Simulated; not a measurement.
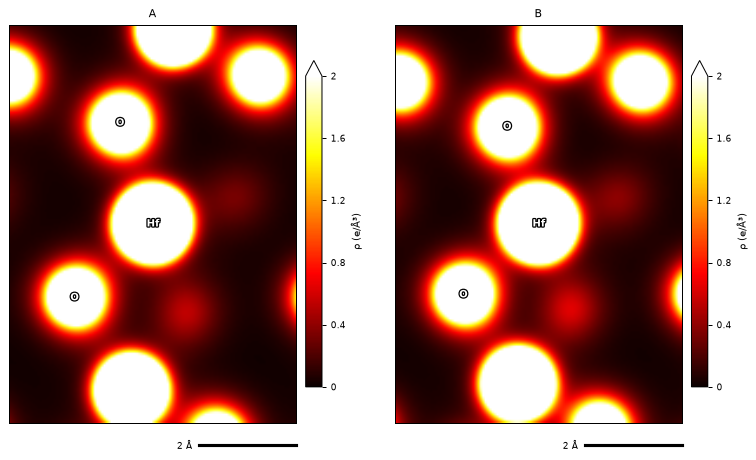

HfO2. The valence charge density (pseudo) of two cells that differ in size, on the (011) plane of each (indices in the axes of the calculation cell), at one length scale and on one colour scale: A has 12.2 Å³ an atom and B 10.8.

Computed with an electronic-structure code, Kohn-Sham DFT of a periodic cell, BLYP, built-in PAW.

The density is the valence pseudo-density of a PAW calculation; it isn't the true density close to the nuclei.

The larger cell:

```
CELL_PARAMETERS angstrom
5.21838 0.00000 0.00000
0.00000 5.28741 0.00000
-0.87550 0.00000 5.31613
ATOMIC_POSITIONS crystal
Hf 0.27550 0.46030 0.70800
Hf 0.72450 0.96030 0.79200
Hf 0.72450 0.53970 0.29200
Hf 0.27550 0.03970 0.20800
O 0.07420 0.16840 0.84670
O 0.92580 0.66840 0.65330
O 0.92580 0.83160 0.15330
O 0.07420 0.33160 0.34670
O 0.44870 0.74190 0.98010
O 0.55130 0.24190 0.51990
O 0.55130 0.25810 0.01990
O 0.44870 0.75810 0.48010
```

The smaller cell: a = 5.014 Å, b = 5.080 Å, c = 5.176 Å, α = 90.00°, β = 99.35°, γ = 90.00°.

What does the compression do to the bonding and the properties?

Answer. From the larger cell to the smaller, one Hf–O contact goes from 2.18 to 2.09 Å, and the density at its midpoint from 0.6 to 0.74 e/Å³; the pressure goes from −2.0 to 31 GPa; the Kohn–Sham gap goes from 4.0 eV to 4.5 eV.

Of two timed runs behind this (BLYP single point; inputs of 12 atoms), the shorter needed 19 s of wall time and the longer 21 s, on 2 threads of Arm Neoverse V2. Launch command: `dft run input.yaml --threads 2 --pin off --max-ram 5120MiB --backend cpu --events-out ev --progress --plain --runs-dir out`. The hosts were shared, and the program was a development build.
